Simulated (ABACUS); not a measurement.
**Run report: GaAs, band-structure run (part 2 of 3)**

GaAs (Pmm2, 2 atoms in the cell); Kohn-Sham DFT of a periodic cell, PBE, spin-orbit coupling, PseudoDojo NC FR 0.4 PBE standard, no spin polarisation (ABACUS 3.10.1); cutoff 1360.57 eV, 6×3×5 k-mesh, fermi-dirac of 0.05 eV. The structure derives from a Materials Project entry. It belongs to a series of runs on one base structure; here: spin_orbit = on.

Geometry of the input (Å; fractional positions):
```
2.6751  0.0000  0.0000
0.0000  5.2695  0.0000
0.0000  0.0000  2.8221
As 0.0000  0.0000  0.0006
Ga 0.0000  0.5000  0.6494
```

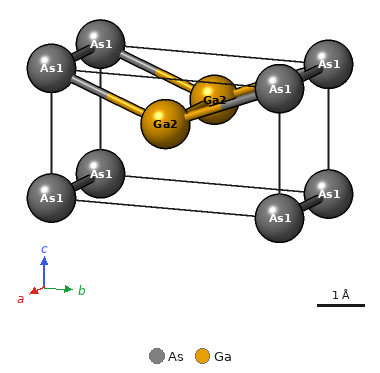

The input geometry (ball-and-stick view of the cell of the calculation, seen slightly off an axis; atoms are numbered from 1 in the order of the input).

**What the program printed, continued**
```
----------------------------------------------------------
 E_KohnSham     -364.9799143513      -4965.8064907291
 E_KS(sigma->0) -364.9793959278      -4965.7994372154
 E_Harris       -364.9799163271      -4965.8065176115
 E_band         -17.9650615623       -244.4272021680
 E_one_elec     -154.7321304517      -2105.2386378226
 E_Hartree      97.8742945813        1331.6480940359
 E_xc           -89.3040317101       -1215.0436856297
 E_Ewald        -218.8170099237      -2977.1581542855
 E_entropy(-TS) -0.0010368470        -0.0141070273
 E_descf        0.0000000000         0.0000000000
 E_exx          0.0000000000         0.0000000000
 E_Fermi        0.7946604694         10.8119103597
----------------------------------------------------------

 charge density convergence is achieved
 final etot is -4965.8064907 eV
 EFERMI = 10.81191036 eV
The vacuum level is 12.726634264 eV

 STATE ENERGY(eV) AND OCCUPATIONS    NSPIN == 4
 1/90 kpoint (Cartesian) = 0.0000 0.0000 0.0000 (1121 pws)
       1       -25.4834      0.0111111
       2       -25.4834      0.0111111
       3       -25.4086      0.0111111
       4       -25.4086      0.0111111
       5       -24.7732      0.0111111
       6       -24.7732      0.0111111
       7       -24.6948      0.0111111
       8       -24.6948      0.0111111
       9       -24.6769      0.0111111
      10       -24.6769      0.0111111
      11       -4.28265      0.0111111
      12       -4.28265      0.0111111
      13       -4.19631      0.0111111
      14       -4.19631      0.0111111
      15       -3.72717      0.0111111
      16       -3.72717      0.0111111
      17       -3.70609      0.0111111
      18       -3.70609      0.0111111
      19       -3.55014      0.0111111
      20       -3.55014      0.0111111
      21       -2.78858      0.0111111
      22       -2.78858      0.0111111
      23        3.30417      0.0111111
      24        3.30417      0.0111111
      25        5.46077      0.0111111
      26        5.46077      0.0111111
      27        14.8406    1.13027e-37
      28        14.8406    1.13027e-37
      29        16.7116    6.33525e-54
      30        16.7116    6.33525e-54
      31        18.1369    2.64261e-66
      32        18.1369    2.64261e-66
      33        18.8555    1.51236e-72
      34        18.8555    1.51236e-72
      35        21.0720        0.00000
      36        21.0720        0.00000
      37        22.2192        0.00000
      38        22.2192        0.00000
      39        22.7508        0.00000
      40        22.7508        0.00000
      41        23.6461        0.00000
      42        23.6461        0.00000
      43        25.6046        0.00000
      44        25.6046        0.00000
      45        25.9279        0.00000
      46        25.9279        0.00000
      47        27.8828        0.00000
      48        27.8828        0.00000

 2/90 kpoint (Cartesian) = 0.062304 0.0000 0.0000 (1111 pws)
       1       -25.4788      0.0111111
       2       -25.4787      0.0111111
       3       -25.4071      0.0111111
       4       -25.4070      0.0111111
       5       -24.7674      0.0111111
       6       -24.7673      0.0111111
       7       -24.6952      0.0111111
       8       -24.6952      0.0111111
       9       -24.6770      0.0111111
      10       -24.6769      0.0111111
      11       -4.23019      0.0111111
      12       -4.22983      0.0111111
      13       -4.17261      0.0111111
      14       -4.17172      0.0111111
      15       -3.72434      0.0111111
      16       -3.72317      0.0111111
      17       -3.71540      0.0111111
      18       -3.71375      0.0111111
      19       -3.58673      0.0111111
      20       -3.58495      0.0111111
      21       -2.27263      0.0111111
      22       -2.27258      0.0111111
      23        3.83055      0.0111111
      24        3.83105      0.0111111
      25        5.99783      0.0111111
      26        5.99812      0.0111111
      27        12.3944    1.99753e-16
      28        12.3970    1.89633e-16
      29        15.2777    1.80620e-41
      30        15.2816    1.66819e-41
      31        18.0165    2.93222e-65
      32        18.0498    1.50605e-65
      33        18.5141    1.39849e-69
      34        18.5169    1.32229e-69
      35        19.5693    9.55187e-79
      36        19.6126    4.01988e-79
      37        22.1900        0.00000
      38        22.1928        0.00000
      39        22.6074        0.00000
      40        22.6095        0.00000
      41        23.9869        0.00000
      42        23.9944        0.00000
      43        25.9420        0.00000
      44        25.9655        0.00000
      45        26.7916        0.00000
      46        26.7935        0.00000
      47        27.7318        0.00000
      48        27.7660        0.00000

 3/90 kpoint (Cartesian) = 0.12461 0.0000 0.0000 (1114 pws)
       1       -25.4718      0.0111111
       2       -25.4717      0.0111111
       3       -25.4038      0.0111111
       4       -25.4038      0.0111111
       5       -24.7579      0.0111111
       6       -24.7578      0.0111111
       7       -24.7000      0.0111111
       8       -24.6999      0.0111111
       9       -24.6683      0.0111111
      10       -24.6683      0.0111111
      11       -4.19820      0.0111111
      12       -4.19748      0.0111111
      13       -4.12923      0.0111111
      14       -4.12842      0.0111111
      15       -3.73308      0.0111111
      16       -3.73285      0.0111111
      17       -3.67889      0.0111111
      18       -3.67745      0.0111111
      19       -3.62465      0.0111111
      20       -3.62436      0.0111111
      21      -0.752302      0.0111111
      22      -0.752269      0.0111111
      23        5.52076      0.0111111
      24        5.52126      0.0111111
      25        7.39459      0.0111111
      26        7.39597      0.0111111
      27        7.52594      0.0111111
      28        7.52601      0.0111111
      29        12.8947    9.01227e-21
      30        12.8977    8.48205e-21
      31        16.3685    6.05187e-51
      32        16.3716    5.68634e-51
      33        16.8044    9.89286e-55
      34        16.8057    9.65428e-55
      35        20.1584    7.29234e-84
      36        20.1603    7.02573e-84
      37        21.1285        0.00000
      38        21.1365        0.00000
      39        24.2908        0.00000
      40        24.3120        0.00000
      41        25.6280        0.00000
      42        25.6284        0.00000
      43        27.5980        0.00000
      44        27.6221        0.00000
      45        28.3024        0.00000
      46        28.3033        0.00000
      47        28.6519        0.00000
      48        28.6560        0.00000

 4/90 kpoint (Cartesian) = 0.18691 0.0000 0.0000 (1124 pws)
       1       -25.4694      0.0111111
       2       -25.4694      0.0111111
       3       -25.4023      0.0111111
       4       -25.4023      0.0111111
       5       -24.7549      0.0111111
       6       -24.7549      0.0111111
       7       -24.7024      0.0111111
       8       -24.7024      0.0111111
       9       -24.6608      0.0111111
      10       -24.6608      0.0111111
      11       -4.19357      0.0111111
      12       -4.19357      0.0111111
      13       -4.13431      0.0111111
      14       -4.13431      0.0111111
      15       -3.75027      0.0111111
      16       -3.75027      0.0111111
      17       -3.66405      0.0111111
      18       -3.66405      0.0111111
      19       -3.59119      0.0111111
      20       -3.59119      0.0111111
      21       0.687785      0.0111111
      22       0.687785      0.0111111
      23        4.84007      0.0111111
      24        4.84007      0.0111111
      25        7.90108      0.0111111
      26        7.90108      0.0111111
      27        8.56524      0.0111111
      28        8.56524      0.0111111
      29        9.35623      0.0111111
      30        9.35623      0.0111111
      31        14.5438    4.27522e-35
      32        14.5438    4.27522e-35
      33        17.1722    6.31883e-58
      34        17.1722    6.31883e-58
      35        21.1020        0.00000
      36        21.1020        0.00000
      37        22.4929        0.00000
      38        22.4929        0.00000
      39        25.5045        0.00000
      40        25.5045        0.00000
      41        25.8191        0.00000
      42        25.8191        0.00000
      43        26.8548        0.00000
      44        26.8548        0.00000
      45        27.2296        0.00000
      46        27.2296        0.00000
      47        28.2149        0.00000
      48        28.2149        0.00000

 5/90 kpoint (Cartesian) = 0.24922 0.0000 0.0000 (1120 pws)
       1       -25.4718      0.0111111
       2       -25.4717      0.0111111
       3       -25.4038      0.0111111
       4       -25.4038      0.0111111
       5       -24.7579      0.0111111
       6       -24.7578      0.0111111
       7       -24.7000      0.0111111
       8       -24.6999      0.0111111
       9       -24.6683      0.0111111
      10       -24.6683      0.0111111
      11       -4.19820      0.0111111
      12       -4.19748      0.0111111
      13       -4.12923      0.0111111
      14       -4.12842      0.0111111
      15       -3.73308      0.0111111
      16       -3.73285      0.0111111
      17       -3.67889      0.0111111
      18       -3.67745      0.0111111
      19       -3.62465      0.0111111
      20       -3.62436      0.0111111
      21      -0.752302      0.0111111
      22      -0.752269      0.0111111
      23        5.52076      0.0111111
      24        5.52126      0.0111111
      25        7.39459      0.0111111
      26        7.39597      0.0111111
      27        7.52594      0.0111111
      28        7.52601      0.0111111
      29        12.8947    9.01227e-21
      30        12.8977    8.48205e-21
      31        16.3685    6.05187e-51
      32        16.3716    5.68634e-51
      33        16.8044    9.89286e-55
      34        16.8057    9.65428e-55
      35        20.1584    7.29234e-84
      36        20.1603    7.02573e-84
      37        21.1285        0.00000
      38        21.1365        0.00000
      39        24.2908        0.00000
      40        24.3120        0.00000
      41        25.6280        0.00000
      42        25.6284        0.00000
      43        27.5980        0.00000
      44        27.6221        0.00000
      45        28.3024        0.00000
      46        28.3033        0.00000
      47        28.6519        0.00000
      48        28.6560        0.00000

 6/90 kpoint (Cartesian) = 0.31152 0.0000 0.0000 (1116 pws)
       1       -25.4788      0.0111111
       2       -25.4787      0.0111111
       3       -25.4071      0.0111111
       4       -25.4070      0.0111111
       5       -24.7674      0.0111111
       6       -24.7673      0.0111111
       7       -24.6952      0.0111111
       8       -24.6952      0.0111111
       9       -24.6770      0.0111111
      10       -24.6769      0.0111111
      11       -4.23019      0.0111111
      12       -4.22983      0.0111111
      13       -4.17261      0.0111111
      14       -4.17172      0.0111111
      15       -3.72434      0.0111111
      16       -3.72317      0.0111111
      17       -3.71540      0.0111111
      18       -3.71375      0.0111111
      19       -3.58673      0.0111111
      20       -3.58495      0.0111111
      21       -2.27263      0.0111111
      22       -2.27258      0.0111111
      23        3.83055      0.0111111
      24        3.83105      0.0111111
      25        5.99783      0.0111111
      26        5.99812      0.0111111
      27        12.3944    1.99753e-16
      28        12.3970    1.89633e-16
      29        15.2777    1.80620e-41
      30        15.2816    1.66819e-41
      31        18.0165    2.93222e-65
      32        18.0498    1.50605e-65
      33        18.5141    1.39849e-69
      34        18.5169    1.32229e-69
      35        19.5693    9.55187e-79
      36        19.6126    4.01988e-79
      37        22.1900        0.00000
      38        22.1928        0.00000
      39        22.6074        0.00000
      40        22.6095        0.00000
      41        23.9869        0.00000
      42        23.9944        0.00000
      43        25.9420        0.00000
      44        25.9655        0.00000
      45        26.7916        0.00000
      46        26.7935        0.00000
      47        27.7318        0.00000
      48        27.7660        0.00000

[... levels at 84 further k points ...]

-------------------------------------------------------------------------------------------
       Total Magnetism (uB)                    x                    y                    z
-------------------------------------------------------------------------------------------
                        As1         0.0000000000         0.0000000000         0.0000000000
                        Ga1         0.0000000000         0.0000000000         0.0000000000
-------------------------------------------------------------------------------------------

-------------------------------------------------------------------------------------------
       Total Magnetism (uB)       Magnitude (uB)       Polar (degree)     Azimuth (degree)
-------------------------------------------------------------------------------------------
                        As1         0.0000000000                 -nan         0.0000000000
                        Ga1         0.0000000000                 -nan         0.0000000000
-------------------------------------------------------------------------------------------

 correction force for each atom along direction 1 is 1.13399e-14
 correction force for each atom along direction 2 is 5.45973e-16
 correction force for each atom along direction 3 is 1.81030e-06
------------------------------------------------------------------------------------------
 TOTAL-FORCE (eV/Angstrom)
------------------------------------------------------------------------------------------
                       As1         0.0000000000         0.0000000000         0.0250992083
                       Ga1         0.0000000000         0.0000000000        -0.0250992083
------------------------------------------------------------------------------------------

----------------------------------------------------------------
 TOTAL-STRESS (KBAR)
----------------------------------------------------------------
       -23.5969123155         0.0000000000         0.0000000000
         0.0000000000         0.1843950600        -0.0000000000
         0.0000000000        -0.0000000000        58.0377622358
----------------------------------------------------------------
 TOTAL-PRESSURE: 11.541748 KBAR

 --------------------------------------------
 !FINAL_ETOT_IS -4965.8064907291191048 eV
 --------------------------------------------
```

**Standard output**
```
ABACUS Total thread number: 4,Local thread limit: 256
v3.10.1

               Atomic-orbital Based Ab-initio Computation at UStc

%%%%%%%%%%%%%%%%%%%%%%%%%%%%%%%%%%%%%%%%%%%%%%%%%%%%%%%%%%%%%%%%%%%%%%%%%%%%%%%%%%%%%%%%%%%%%%%%%%%%%%%%%
 Warning: the number of valence electrons in pseudopotential > 5 for As: [Ar] 3d10 4s2 4p3
 Warning: the number of valence electrons in pseudopotential > 3 for Ga: [Ar] 3d10 4s2 4p1
 Pseudopotentials with additional electrons can yield (more) accurate outcomes, but may be less efficient.
 If you're confident that your chosen pseudopotential is appropriate, you can safely ignore this warning.
%%%%%%%%%%%%%%%%%%%%%%%%%%%%%%%%%%%%%%%%%%%%%%%%%%%%%%%%%%%%%%%%%%%%%%%%%%%%%%%%%%%%%%%%%%%%%%%%%%%%%%%%%

 UNIFORM GRID DIM        : 36 * 64 * 36
 UNIFORM GRID DIM(BIG)   : 12 * 16 * 12
 ---------------------------------------------------------
 Self-consistent calculations for electrons
 ---------------------------------------------------------
 SPIN    KPOINTS         PROCESSORS  THREADS     NBASE
 4       90              4           4           72
 ---------------------------------------------------------
 Use Systematically Improvable Atomic bases
 ---------------------------------------------------------
 ELEMENT ORBITALS        NBASE       NATOM       XC
 As      2s2p2d-7au      18          1
 Ga      2s2p2d-8au      18          1
 ---------------------------------------------------------
 Initial plane wave basis and FFT box
 ---------------------------------------------------------
 -------------------------------------------
 SELF-CONSISTENT :
 -------------------------------------------
 START CHARGE      : atomic
 ITER     TMAGX      TMAGY      TMAGZ       AMAG        ETOT/eV          EDIFF/eV         DRHO     TIME/s
 GE1     -2.13e-16   9.16e-16  -1.11e-15   4.23e-15  -4.96580723e+03   0.00000000e+00   1.9102e-02   3.50
 GE2      1.40e-15   1.46e-15   1.98e-16   4.82e-15  -4.96580118e+03   6.04682333e-03   1.1121e-02   3.53
 GE3      1.65e-15   1.08e-15  -1.53e-15   5.32e-15  -4.96580614e+03  -4.96329337e-03   3.3127e-03   3.04
 GE4     -6.12e-16  -7.03e-16   3.32e-16   5.18e-15  -4.96580639e+03  -2.45964022e-04   1.4475e-03   3.01
 GE5     -1.69e-15   8.10e-16   5.26e-16   4.74e-15  -4.96580649e+03  -9.87109362e-05   1.6767e-04   2.95
 GE6      6.91e-16  -7.30e-17  -3.16e-15   4.76e-15  -4.96580649e+03  -9.52257311e-07   5.0734e-05   3.20
 GE7     -1.46e-15   6.52e-16  -1.53e-15   6.20e-15  -4.96580649e+03  -3.00287387e-07   1.3207e-05   3.29
 GE8     -2.10e-15   2.50e-16  -4.35e-15   7.63e-15  -4.96580649e+03  -1.21817350e-08   1.0819e-06   3.18
 GE9      1.97e-15  -1.69e-15   2.02e-15   6.35e-15  -4.96580649e+03   1.30394294e-09   7.7155e-07   2.90
 GE10    -2.89e-15  -3.10e-16  -1.50e-15   5.75e-15  -4.96580649e+03  -1.70920160e-10   5.8425e-08   2.90
----------------------------------------------------------------
 TOTAL-STRESS (KBAR)
----------------------------------------------------------------
       -23.5969123155         0.0000000000         0.0000000000
         0.0000000000         0.1843950600        -0.0000000000
         0.0000000000        -0.0000000000        58.0377622358
----------------------------------------------------------------
 TOTAL-PRESSURE: 11.541748 KBAR
```

The run was set up as follows.
